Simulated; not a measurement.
TiO₂

```xyz
9
Lattice="2.9947 0.0000 0.0000 -1.4973 2.5935 0.0000 0.0000 0.0000 20.9446" Properties=species:S:1:pos:R:3 pbc="T T T"
Ti    0.0000    0.0000    0.0000
Ti    1.4973    0.8645    6.9815
Ti    0.0000    1.7290   13.9632
O     0.0000    1.7290    6.0138
O     0.0000    0.0000   12.9955
O     1.4973    0.8645   19.9770
O     0.0000    1.7290    0.9676
O     0.0000    0.0000    7.9491
O     1.4973    0.8645   14.9308
```

Space group R-3m; a cell that goes back to a database of computed crystals (as listed there, or changed since), not necessarily the ambient phase; computed without spin polarisation.

These are results of DFT r2SCAN, plane waves, PAW, not measurements.

In a PAW calculation such maps are meaningful between the atoms, not at the nuclei.

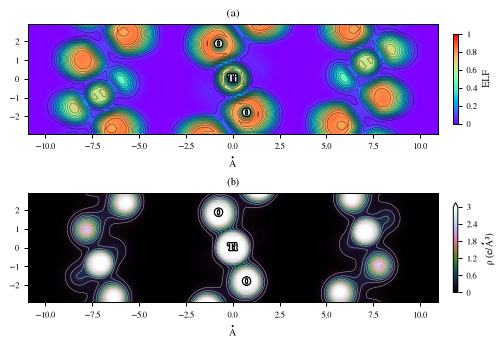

Figure 1. (a) ELF; (b) valence charge density (pseudo) on the (111) plane of the conventional cell.

### Interpret the plot.

Atoms in the plane: Ti and O. Atoms just off the plane (Ti, 0.5 Å away and O, 0.4 Å away) can leave unmarked features too. Ti–O (1.98 Å): ρ is about 0.68 e/Å³ halfway; the ELF peaks at about 0.80 in the valence shell of O, 0.6 Å from its nucleus, and is about 0.20 at the midpoint (no localised pair shows between them). The density dies away to nearly zero in the voids. The features right at Ti lie inside the PAW spheres, where the map follows smoothed inner orbitals and isn't to be read closely.

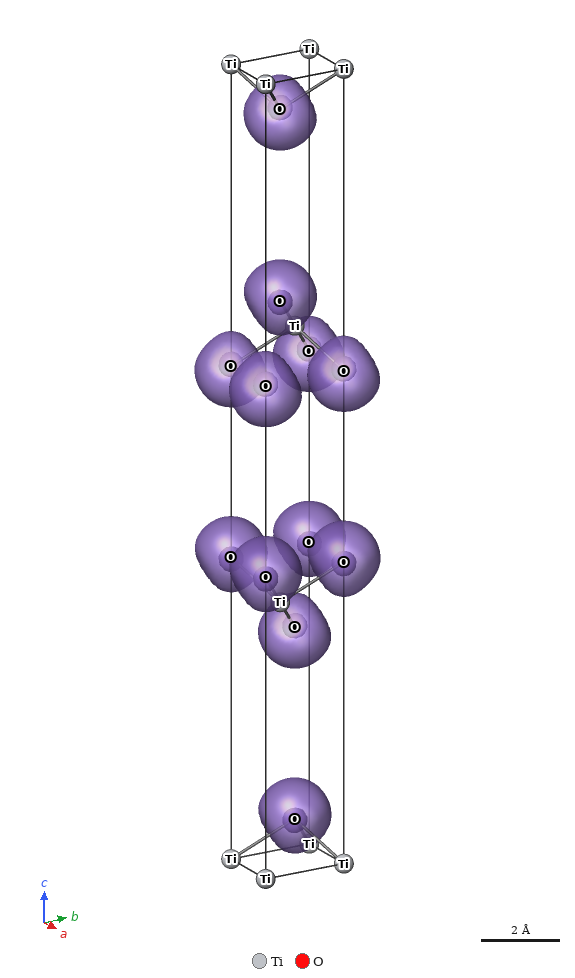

Figure 2. Isosurface of the electron localisation function at 0.65 (purple), seen slightly off an axis. Core shells and regions of very low density are left out. Sticks mark near contacts.

### Identify the bonds, lone pairs and shells in this picture.

The ELF exceeds this value in six regions wrapped around O (the valence shell of each), counted in one cell of 9 atoms. Regions shared between cells count once.

### Does the calculation give a band gap?

It is gapped, with a Kohn–Sham gap of 3.0 eV on the k-point mesh, an upper bound to the gap of this method.

Timing: the run behind this (3 atoms in its input) took 7.6 s (wall time) on one thread of Arm Neoverse V2. The host was shared, so the time is rough. The program was a development build.
